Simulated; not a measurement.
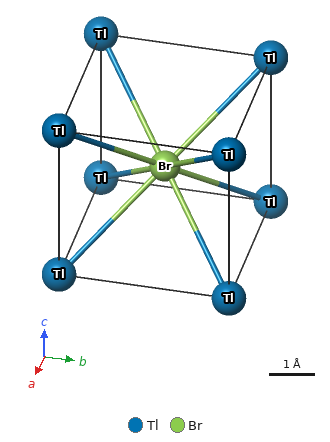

Figure 1. The structure as given in the input (ball-and-stick view of the cell of the calculation, seen at an oblique angle).

**Geometry relaxation, with input and output: TlBr**

The run: geometry relaxation of TlBr (Pm-3m, 2 atoms in the cell). Method and program: DFT PBE+D3(BJ), scalar-relativistic, plane waves, PAW, no spin polarisation.

The structure derives from an entry of the Crystallography Open Database.

What the program printed:
```
Engine: dft, x86_64-unknown-linux-gnu
Pseudopotentials: kind: paw
Pseudopotential: Tl, paw, valence charge 13, recommended cutoff 420 eV (normal), Tl.paw
Pseudopotential: Br, paw, valence charge 7, recommended cutoff 420 eV (normal), Br.paw
Functional definition: PBE
  parameter kappa = 0.804
  parameter beta = 0.06672455060314922
  exchange = pbe_x(kappa = kappa, mu = beta*pi^2/3)
  correlation = pbe_c(beta = beta)
Crystal: 2 atoms, lattice volume = 62.571 Å³
Basis set: ecut = 420 eV, 1237 PW (Γ), exchange–correlation on 54×54×54 points (8 copies of the dense FFT grid, shifted against one another)
Bands: 14, of which v1, the nominal top of the filled ones, is band 10 counted from 1 (9 counted from 0)
Symmetry: 48 space group operations
Space group: Pm-3m (ITA 221), of the structure as read, at distance tolerance 4.0e-5 Å
k-points: 35 of 512
Non-local potential: Tl, projectors of the file, l = 0: 2, l = 1: 2, l = 2: 2, l = 3: 1
Non-local potential: Br, projectors of the file, l = 0: 2, l = 1: 2, l = 2: 2
PAW form: soft (Blöchl's): semilocal exchange-correlation on the pseudo side does not see the compensation charge
PAW one-centre angular grid: Tl, 590 points (default); XC on 64 Gauss nodes
PAW one-centre angular grid: Br, 110 points (default); XC on 64 Gauss nodes
Initial density: superposition of atomic densities (neutral atoms: chi_scale 0, normalization atom), corrected by the library's trained network
Initial wavefunctions: pseudopotential atomic-orbital guess
Functional: x = pbe(κ = 0.804, μ = 0.2195149727645171), c = pbe(β = 0.06672455060314922)
SCF iter   1: F=—  HF=-14229.542814 eV  |F-HF|=—  |Δ(HF+E_count)|=         —  Δρ=6.38e-4  dr2=4.31e-4  ethr=1.77e-3  ⟨swp⟩=6.6  Hψ=2859  notcnv=0
preconditioner: auto → Resta (q_TF=auto, 2.256 Å⁻¹)  ε∞=3.6  [insulator: Δε(μ)=1.829 eV  Ē_g=13.057 eV  σ=0.020 eV  W_gap=1.00  n_scr=18 (ndim 8)  ℏωp=21.0 eV  f_vac=0.000  D(μ)=0.00/eV (n_scr^D=0)  ε∞_Penn≈3.6]
SCF iter   2: F=—  HF=-14229.542094 eV  |F-HF|=—  |Δ(HF+E_count)|=   7.20e-4  Δρ=7.40e-4  dr2=7.37e-4  ethr=2.16e-6  ⟨swp⟩=3.4  Hψ=1472  notcnv=0
SCF iter   3: F=—  HF=-14229.541984 eV  |F-HF|=—  |Δ(HF+E_count)|=   1.10e-4  Δρ=5.19e-4  dr2=3.71e-4  ethr=2.16e-6  ⟨swp⟩=1.0  Hψ=490  notcnv=0
SCF iter   4: F=—  HF=-14229.541905 eV  |F-HF|=—  |Δ(HF+E_count)|=   7.89e-5  Δρ=2.91e-4  dr2=1.14e-4  ethr=1.85e-6  ⟨swp⟩=1.0  Hψ=491  notcnv=0
SCF iter   5: F=—  HF=-14229.541875 eV  |F-HF|=—  |Δ(HF+E_count)|=   3.06e-5  Δρ=1.76e-4  dr2=2.85e-5  ethr=5.69e-7  ⟨swp⟩=1.4  Hψ=529  notcnv=0
SCF iter   6: F=—  HF=-14229.541909 eV  |F-HF|=—  |Δ(HF+E_count)|=   3.44e-5  Δρ=1.40e-4  dr2=1.91e-5  ethr=1.43e-7  ⟨swp⟩=2.0  Hψ=840  notcnv=0
SCF iter   7: F=—  HF=-14229.541904 eV  |F-HF|=—  |Δ(HF+E_count)|=   4.72e-6  Δρ=3.15e-5  dr2=5.16e-7  ethr=9.56e-8  ⟨swp⟩=2.0  Hψ=638  notcnv=0
SCF iter   8: F=—  HF=-14229.541905 eV  |F-HF|=—  |Δ(HF+E_count)|=   6.46e-7  Δρ=3.12e-5  dr2=1.41e-6  ethr=2.58e-9  ⟨swp⟩=2.1  Hψ=842  notcnv=0
SCF iter   9: F=—  HF=-14229.541905 eV  |F-HF|=—  |Δ(HF+E_count)|=   3.74e-7  Δρ=4.04e-5  dr2=2.29e-6  ethr=2.58e-9  ⟨swp⟩=1.1  Hψ=496  notcnv=0
SCF iter  10: F=-14229.541905 eV  HF=-14229.541905 eV  |F-HF|=6.39e-8  |Δ(HF+E_count)|=   6.52e-7  Δρ=7.80e-6  dr2=8.41e-8  ethr=5.00e-10  ⟨swp⟩=7.0  Hψ=3349  notcnv=0
SCF 1 converged in 10 iterations: F = -14229.541905 eV  dr2 = 8.41e-8
  greatest PAW one-centre occupation: 0.967 electrons in one spin orbital (limit 2), on the Tl atom at site 0 (counted from 0), in its partial waves of l = 2
relax step   1: F+E_penalty+E_count = -14229.54190452 eV  Δ(F+E_penalty+E_count) = +0.000e0 eV  max|allowed force component| = 7.724e-31 eV/Å  Δτ_max = 0.0000 Å  P = +0.122 GPa  Ω = 62.571 Å³  (10 SCF iters, dr2 threshold 1.00e-7 eV, accepted)
Crystal: 2 atoms, lattice volume = 62.759 Å³
Initial density: handed on by an earlier stage of this run
Initial wavefunctions: those handed on with the density
iter 1 solved again at ethr=7.78e-8 eV; its pass at ethr=3.10e-3 eV (dr2=1.56e-5 eV) is discarded
SCF iter   1: F=—  HF=-14229.541988 eV  |F-HF|=—  |Δ(HF+E_count)|=         —  Δρ=8.22e-5  dr2=1.29e-5  ethr=7.78e-8  ⟨swp⟩=2.0  Hψ=3340  notcnv=0
preconditioner: auto → Resta (q_TF=auto, 2.255 Å⁻¹)  ε∞=3.6  [insulator: Δε(μ)=1.845 eV  Ē_g=13.047 eV  σ=0.020 eV  W_gap=1.00  n_scr=18 (ndim 8)  ℏωp=21.0 eV  f_vac=0.000  D(μ)=0.00/eV (n_scr^D=0)  ε∞_Penn≈3.6]
SCF iter   2: F=—  HF=-14229.541988 eV  |F-HF|=—  |Δ(HF+E_count)|=   2.04e-7  Δρ=4.15e-5  dr2=2.50e-6  ethr=6.45e-8  ⟨swp⟩=1.9  Hψ=566  notcnv=0
SCF iter   3: F=—  HF=-14229.541987 eV  |F-HF|=—  |Δ(HF+E_count)|=   9.50e-7  Δρ=1.34e-5  dr2=1.86e-7  ethr=1.25e-8  ⟨swp⟩=2.7  Hψ=729  notcnv=0
SCF iter   4: F=-14229.541987 eV  HF=-14229.541987 eV  |F-HF|=2.17e-9  |Δ(HF+E_count)|=   2.84e-8  Δρ=2.38e-6  dr2=3.39e-9  ethr=1.87e-10  ⟨swp⟩=8.7  Hψ=3234  notcnv=0
SCF 2 converged in 4 iterations: F = -14229.541987 eV  dr2 = 3.39e-9
relax step   2: F+E_penalty+E_count = -14229.54198723 eV  Δ(F+E_penalty+E_count) = -8.271e-5 eV  max|allowed force component| = 3.155e-30 eV/Å  Δτ_max = 0.0000 Å  P = +0.069 GPa  Ω = 62.759 Å³  energy of the carried Pulay correction = -2.922e-5 eV  (4 SCF iters, dr2 threshold 3.73e-8 eV, accepted)
Crystal: 2 atoms, lattice volume = 63.007 Å³
iter 1 solved again at ethr=1.49e-7 eV; its pass at ethr=3.10e-3 eV (dr2=2.99e-5 eV) is discarded
SCF iter   1: F=—  HF=-14229.542013 eV  |F-HF|=—  |Δ(HF+E_count)|=         —  Δρ=1.14e-4  dr2=2.53e-5  ethr=1.49e-7  ⟨swp⟩=2.0  Hψ=3344  notcnv=0
preconditioner: auto → Resta (q_TF=auto, 2.253 Å⁻¹)  ε∞=3.6  [insulator: Δε(μ)=1.857 eV  Ē_g=13.036 eV  σ=0.020 eV  W_gap=1.00  n_scr=18 (ndim 8)  ℏωp=20.9 eV  f_vac=0.000  D(μ)=0.00/eV (n_scr^D=0)  ε∞_Penn≈3.6]
SCF iter   2: F=—  HF=-14229.542008 eV  |F-HF|=—  |Δ(HF+E_count)|=   5.00e-6  Δρ=5.57e-5  dr2=4.72e-6  ethr=1.27e-7  ⟨swp⟩=1.9  Hψ=562  notcnv=0
SCF iter   3: F=—  HF=-14229.542008 eV  |F-HF|=—  |Δ(HF+E_count)|=   2.48e-7  Δρ=1.88e-5  dr2=3.61e-7  ethr=2.36e-8  ⟨swp⟩=2.5  Hψ=696  notcnv=0
SCF iter   4: F=-14229.542008 eV  HF=-14229.542008 eV  |F-HF|=3.79e-9  |Δ(HF+E_count)|=   6.06e-8  Δρ=3.24e-6  dr2=6.48e-9  ethr=6.00e-11  ⟨swp⟩=7.0  Hψ=3372  notcnv=0
SCF 3 converged in 4 iterations: F = -14229.542008 eV  dr2 = 6.48e-9
relax step   3: F+E_penalty+E_count = -14229.54200801 eV  Δ(F+E_penalty+E_count) = -2.078e-5 eV  max|allowed force component| = 9.861e-31 eV/Å  Δτ_max = 0.0000 Å  P = +0.009 GPa  Ω = 63.007 Å³  energy of the carried Pulay correction = -6.753e-5 eV  (4 SCF iters, dr2 threshold 1.20e-8 eV, accepted)
Initial wavefunctions: pseudopotential atomic-orbital guess (no wavefunctions were taken with the density)
iter 1 solved again at ethr=5.54e-6 eV; its pass at ethr=3.10e-3 eV (dr2=1.11e-3 eV) is discarded
SCF iter   1: F=—  HF=-14229.542087 eV  |F-HF|=—  |Δ(HF+E_count)|=         —  Δρ=1.10e-5  dr2=1.45e-8  ethr=5.54e-6  ⟨swp⟩=2.8  Hψ=4122  notcnv=0
eigensolver tolerance schedule: the retry pair's looser diagonalisation over-reported the residual by 76498.90 of it (diagonalisation noise at an unbounded share of the residual, at the tolerance the schedule requests for it); recorded, not acted on — ethr = c·dr2/N_el stays at c = 1.0e-1
preconditioner: auto → Resta (q_TF=auto, 2.253 Å⁻¹)  ε∞=3.6  [insulator: Δε(μ)=1.854 eV  Ē_g=13.037 eV  σ=0.020 eV  W_gap=1.00  n_scr=18 (ndim 8)  ℏωp=20.9 eV  f_vac=0.000  D(μ)=0.00/eV (n_scr^D=0)  ε∞_Penn≈3.6]
SCF iter   2: F=—  HF=-14229.542087 eV  |F-HF|=—  |Δ(HF+E_count)|=   5.14e-8  Δρ=6.42e-6  dr2=8.29e-9  ethr=7.24e-11  ⟨swp⟩=4.0  Hψ=1443  notcnv=0
SCF iter   3: F=—  HF=-14229.542087 eV  |F-HF|=—  |Δ(HF+E_count)|=   4.40e-9  Δρ=2.48e-6  dr2=1.21e-9  ethr=4.14e-11  ⟨swp⟩=2.1  Hψ=703  notcnv=0
SCF iter   4: F=—  HF=-14229.542087 eV  |F-HF|=—  |Δ(HF+E_count)|=   2.37e-9  Δρ=9.95e-7  dr2=3.86e-10  ethr=6.06e-12  ⟨swp⟩=2.0  Hψ=814  notcnv=0
SCF iter   5: F=—  HF=-14229.542087 eV  |F-HF|=—  |Δ(HF+E_count)|=  1.09e-10  Δρ=3.15e-7  dr2=3.01e-11  ethr=1.93e-12  ⟨swp⟩=2.0  Hψ=681  notcnv=0
SCF iter   6: F=-14229.542087 eV  HF=-14229.542087 eV  |F-HF|=3.64e-12  |Δ(HF+E_count)|=  3.64e-12  Δρ=7.21e-8  dr2=1.60e-12  ethr=1.00e-12  ⟨swp⟩=5.5  Hψ=2077  notcnv=0
SCF 4 converged in 6 iterations: F = -14229.542087 eV  dr2 = 1.60e-12
relax step   4: F+E_penalty+E_count = -14229.54208733 eV  Δ(F+E_penalty+E_count) = -7.932e-5 eV  max|allowed force component| = 1.179e-30 eV/Å  Δτ_max = 0.0000 Å  P = +0.009 GPa  Ω = 63.007 Å³  stress off target by 8.87e-3 GPa  SCF on the basis re-selected at this cell (its energy is not comparable with the rows above)  (6 SCF iters)
```

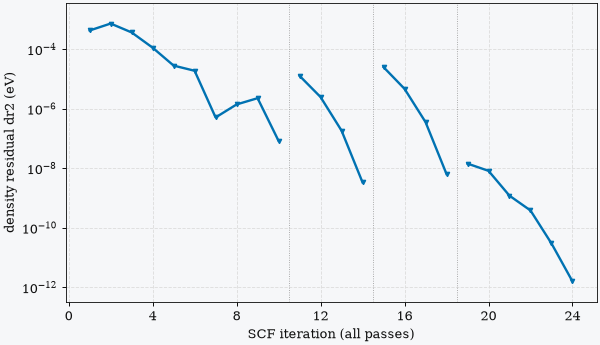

Figure 2. Convergence of the self-consistent field: density residual dr2 against the SCF iteration. The dotted lines part the SCF passes of the relaxation: geometry steps, rejected trials and re-solves on a re-selected basis. The passes take 10, 4, 4 and 6 iterations.

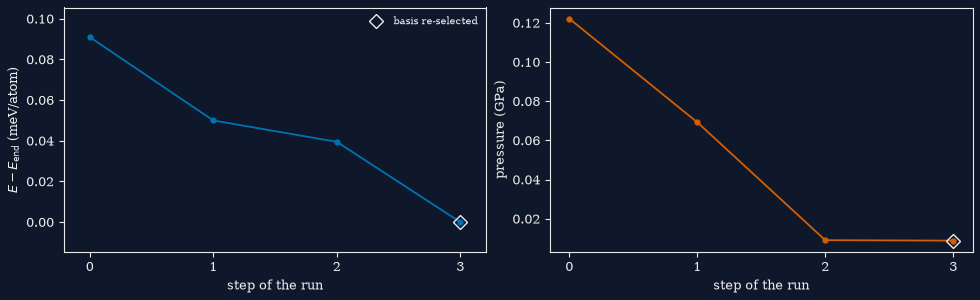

Figure 3. Progress of the relaxation, step by step (the first geometry is step 0 here and step 1 in the log). The energy falls by 0.1 meV per atom in 2 geometry steps. All forces vanish by symmetry, so only the cell relaxes. The pressure goes from 0.12 to 0.01 GPa. No atom moves by more than 0.005 Å relative to the cell. Cell: a = b = c 3.970 → 3.979 Å (+0.2 %). Volume +0.7 %. Distances before and after: Tl1–Br2 3.438 → 3.446 Å. The space group stays Pm-3m (No. 221). A last SCF at the same geometry on a re-selected plane-wave basis shifts the energy by next to nothing (0.0 meV per atom). (Atoms are counted from 1 in the order of the input.)

```
basis re-selected at this cell: Δ(F+E_penalty+E_count) = -7.932e-5 eV, ΔP = -0.000 GPa vs the last step (what re-selecting the basis moved, of the pressure what is left beyond the Pulay correction that the steps carried, after the strain that the cell walked since its last selection, with what the two solves' SCF thresholds leave and, on support functions, any second-order correction that the steps lacked; it is no measure of the basis error at this ecutwfc). This SCF's stress stands 8.87e-3 GPa from its target on what of the cell is left free (relax.cell.stress_tol is 5.00e-2 GPa) and its largest allowed force component is 1.18e-30 eV/Å (relax.f_tol is 5.00e-3 eV/Å): within both
SCF converged after 6 iterations
Free energy (F): -14229.542087 eV
Harris-Foulkes:  -14229.542087 eV  (|F-HF|=3.64e-12)
Internal energy: -14229.542087 eV  (E = F + TS)
E sigma→0 (E₀):  -14229.542087 eV
Fermi energy:    6.090718 eV
--- Per-component energies (eV) ---
  E_band       = -41.430761
  E_kinetic    = 464.737626
  E_local      = -1221.143030  (includes V_loc(G=0)·N_el)
  E_nonlocal   = 388.124972
  E_hartree    = 426.672807
  E_xc         = -495.616416
  E_vxc        = -245.790172  (∫ρ·V_xc dr)
  E_paw        = -12408.539982  (= ΣΔE_a)
  E_vpaw       = -280.705769  (= ΣTr[D̂ρ^β])
  E_aug_tail   = 0.000033  (compensation charges beyond the density's cutoff)
  E_ewald      = -1383.229676
  E_disp       = -0.548422  (pairwise vdW)
  E_smearing   = -0.000000  (= −TS)
  E_closure    = 0.000000  (closes the sum)
  Σ components = -14229.542087   (vs F -14229.542087, Δ=0.00e0)
--- Forces (eV/Å), atoms counted from 1 ---
  atom   1  Tl    -0.00000000    -0.00000000    -0.00000000
  atom   2  Br    -0.00000000    -0.00000000     0.00000000
  max |Σ_I F_I| component: 2.37e-30 eV/Å
--- Stress (GPa, compression-positive) ---
        0.008871      -0.000000       0.000000
       -0.000000       0.008871       0.000000
        0.000000       0.000000       0.008871
  P = ⅓ Tr σ = 0.0089 GPa (0.089 kbar)
--- Band table (eV; the first three rows and the last of 35) ---
  k-point 0: bands = ["-8.5811", "-4.9516", "-4.9516", "-4.7750", "-4.7750", "-4.7750", "0.5170", "3.8521", "3.8521", "3.8521", "12.1691", "12.1691", "12.3914", "12.3914"]
  k-point 1: bands = ["-8.5483", "-4.9501", "-4.9322", "-4.7840", "-4.7840", "-4.7742", "0.3811", "3.9188", "3.9188", "3.9390", "10.9247", "12.1723", "12.1723", "12.2663"]
  k-point 2: bands = ["-8.4665", "-4.9464", "-4.8863", "-4.8054", "-4.8054", "-4.7723", "0.0597", "4.0880", "4.0880", "4.2385", "9.2425", "11.6494", "11.6494", "12.5447"]
  k-point 34: bands = ["-8.0427", "-4.9100", "-4.9100", "-4.9100", "-4.7198", "-4.7198", "2.4181", "3.2347", "3.2347", "3.2347", "7.3008", "7.3008", "7.3008", "17.9737"]
--- Relaxed structure (3 steps of the walk, 3 accepted, 1 SCFs on fresh bases) ---
  F+E_penalty+E_count = -14229.54208733 eV   max|allowed force component| = 1.179e-30 eV/Å   (the final SCF, on the basis selected at the relaxed cell)
  cell:  # Å, volume = 63.0066 Å³
    - [3.9791970935670404, -7.3827314534844035e-34, 3.209883240645393e-35]
    - [-7.3827314534844035e-34, 3.9791970935670404, -2.407412430484045e-35]
    - [6.419766481290786e-35, -2.407412430484045e-35, 3.9791970935670404]
  atoms:
    - { symbol: Tl, position: [-8.08534821311698e-36, 1.5160027899920654e-36, 1.2633356583144652e-37] }
    - { symbol: Br, position: [0.5, 0.5, 0.5] }
```

Trajectory as extended XYZ (Å, eV, eV/Å), 4 frames, from step=1 to step=4:
```
2
Lattice="3.9700 0.0000 0.0000 0.0000 3.9700 0.0000 0.0000 0.0000 3.9700" Properties=species:S:1:pos:R:3:forces:R:3 step=1 energy=-14229.54191 pressure_GPa=0.12
Tl    0.0000    0.0000    0.0000    0.0000   0.0000   0.0000
Br    1.9850    1.9850    1.9850    0.0000   0.0000   0.0000
2
Lattice="3.9740 0.0000 0.0000 0.0000 3.9740 0.0000 0.0000 0.0000 3.9740" Properties=species:S:1:pos:R:3:forces:R:3 step=2 energy=-14229.54199 pressure_GPa=0.07
Tl    0.0000    0.0000    0.0000    0.0000   0.0000   0.0000
Br    1.9870    1.9870    1.9870    0.0000   0.0000   0.0000
2
Lattice="3.9792 0.0000 0.0000 0.0000 3.9792 0.0000 0.0000 0.0000 3.9792" Properties=species:S:1:pos:R:3:forces:R:3 step=3 energy=-14229.54201 pressure_GPa=0.01
Tl    0.0000    0.0000    0.0000    0.0000   0.0000   0.0000
Br    1.9896    1.9896    1.9896    0.0000   0.0000   0.0000
2
Lattice="3.9792 0.0000 0.0000 0.0000 3.9792 0.0000 0.0000 0.0000 3.9792" Properties=species:S:1:pos:R:3:forces:R:3 step=4 energy=-14229.54209 pressure_GPa=0.01
Tl    0.0000    0.0000    0.0000    0.0000   0.0000   0.0000
Br    1.9896    1.9896    1.9896    0.0000   0.0000   0.0000
```

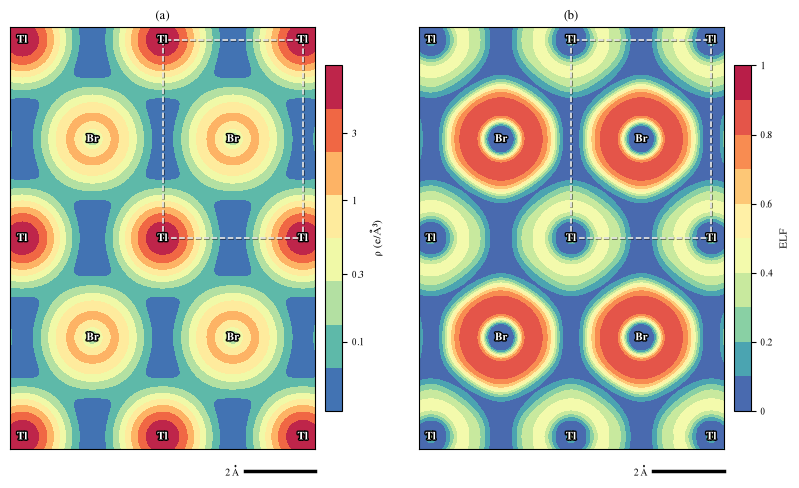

Figure 4. (a) valence charge density (pseudo); (b) ELF on the (101̄) plane of the conventional cell. The plane passes through Tl and Br nuclei. Away from the nuclei the density in this plane falls to 0.03 e/Å³ at its lowest. The plotted fields are those of the smooth pseudo-waves, so they aren't physical inside the PAW spheres.

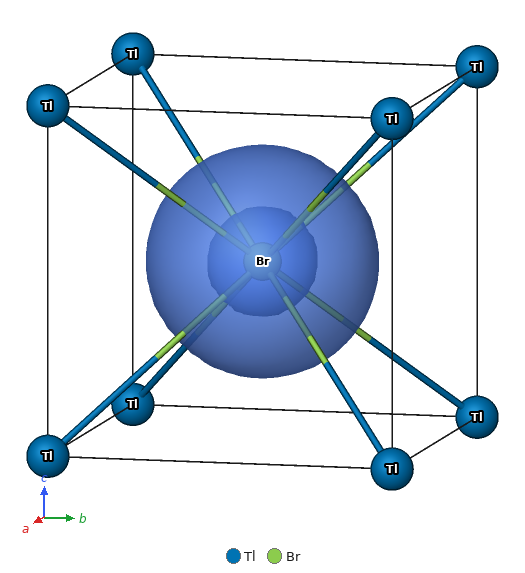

Figure 5. Isosurface of the ELF at 0.7 (blue), seen slightly off an axis. Only the valence region is drawn (cores and ρ < 0.01 e/Å³ removed). Sticks mark near contacts. The outline is the cell set on symmetry axes.

The run was set up as follows.

Input:
```yaml
crystal:
  lattice:
    - [3.97, 0.0, 0.0]
    - [0.0, 3.97, 0.0]
    - [0.0, 0.0, 3.97]
  atoms:
    - { symbol: Tl, position: [0.0, 0.0, 0.0] }
    - { symbol: Br, position: [0.5, 0.5, 0.5] }
basis:
  ecutwfc: 420
kpoints:
  mp_grid: { grid: [8, 8, 8] }
hamiltonian:
  xc: pbe
  dispersion: d3bj
scf:
  occupations: { method: gaussian, width: 0.02 }
output:
  forces: true
  stress: true
  eigenvalues: true
  write_density: true
  write_potential: true
  elf: true
  volumetric_format: npy
relax:
  adjacent_minimum: "off"
  f_tol: 0.005
  max_steps: 80
  cell: { stress_tol: 0.05 }
```

Launch command:
```bash
dft run input.yaml --threads 4 --pin off --max-ram 9216MiB --backend cpu --events-out ev --progress --plain --runs-dir out
```

Results in brief:

| quantity | value |
| --- | --- |
| outcome | converged |
| space group (tolerance 0.01 Å) | Pm-3m (221) |
| electrons treated | 20 |
| free energy | −14229.5421 eV |
| Fermi energy | 6.091 eV |
| gap on the k-point mesh | 1.85 eV |
| pressure | 0.01 GPa |
| final volume | 63.01 Å³ |
| largest force (length of the vector) at the end | under 0.001 eV/Å |
| final cell | a = 3.979 Å, b = 3.979 Å, c = 3.979 Å, α = 90.00°, β = 90.00°, γ = 90.00° |
| hardware | 4 threads of Intel Xeon (Granite Rapids), 64 GiB of memory available, shared host |
| wall time | 2 s (CPU time 5.7 s) |
| peak memory | 0.4 GiB |

Notes:

Spin–orbit coupling is left out, which matters for Tl.
